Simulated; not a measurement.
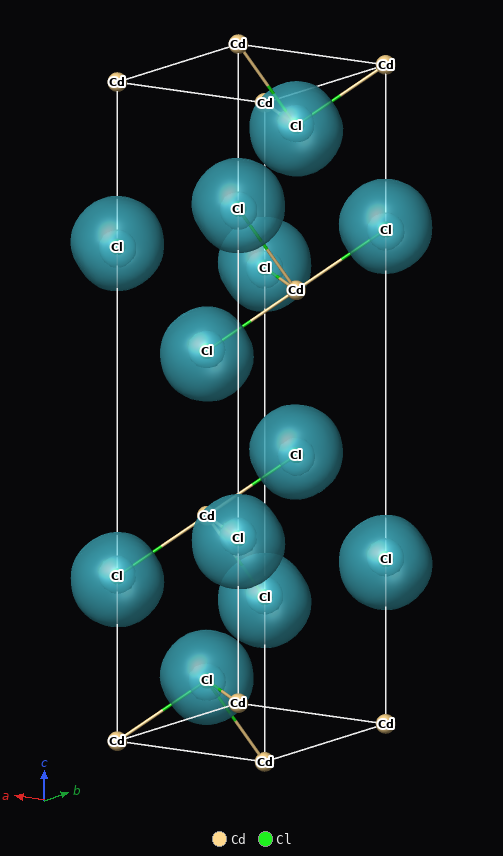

The picture shows: CdCl$_{2}$. Isosurface of the electron localisation function at 0.75 (cyan), seen at an oblique angle. Only the valence region is drawn (cores and ρ < 0.01 e/Å³ removed). Sticks mark near contacts.

Space group R-3m.

All numbers below come from an electronic-structure code, Kohn-Sham DFT of a periodic cell, r2SCAN, built-in PAW.

```
CELL_PARAMETERS angstrom
3.85000 0.00000 0.00000
-1.92500 3.33420 0.00000
0.00000 0.00000 17.46000
ATOMIC_POSITIONS crystal
Cd 0.00000 0.00000 0.00000
Cd 0.66667 0.33333 0.33333
Cd 0.33333 0.66667 0.66667
Cl 0.66667 0.33333 0.08333
Cl 0.33333 0.66667 0.41667
Cl 0.00000 0.00000 0.75000
Cl 0.00000 0.00000 0.25000
Cl 0.66667 0.33333 0.58333
Cl 0.33333 0.66667 0.91667
```

**Describe the localisation domains.**

The surface consists of six regions wrapped around Cl (the valence shell of each), counted in one cell of 9 atoms. Regions shared between cells count once. Along the contacts the grid gives the following. Cd–Cl (2.66 Å): the ELF peaks at about 0.85 in the valence shell of Cl, 0.8 Å from its nucleus, and drops to about 0.10 between the two atoms (no shared electron pair shows on this line).

**Metal or insulator at this level of theory?**

It is gapped, with a Kohn–Sham gap of 4.1 eV at the computed k-points, an upper bound to the gap of this method.

Timing: the r2SCAN band structure behind this (3 atoms in its input) took 16 s on 2 threads of Arm Neoverse V1, with a peak memory of 0.6 GiB. The command was `dft run input.yaml --threads 2 --pin off --max-ram 5632MiB --backend cpu --events-out ev --progress --plain --runs-dir out`. The host was shared, so the time is rough. The program was a development build.
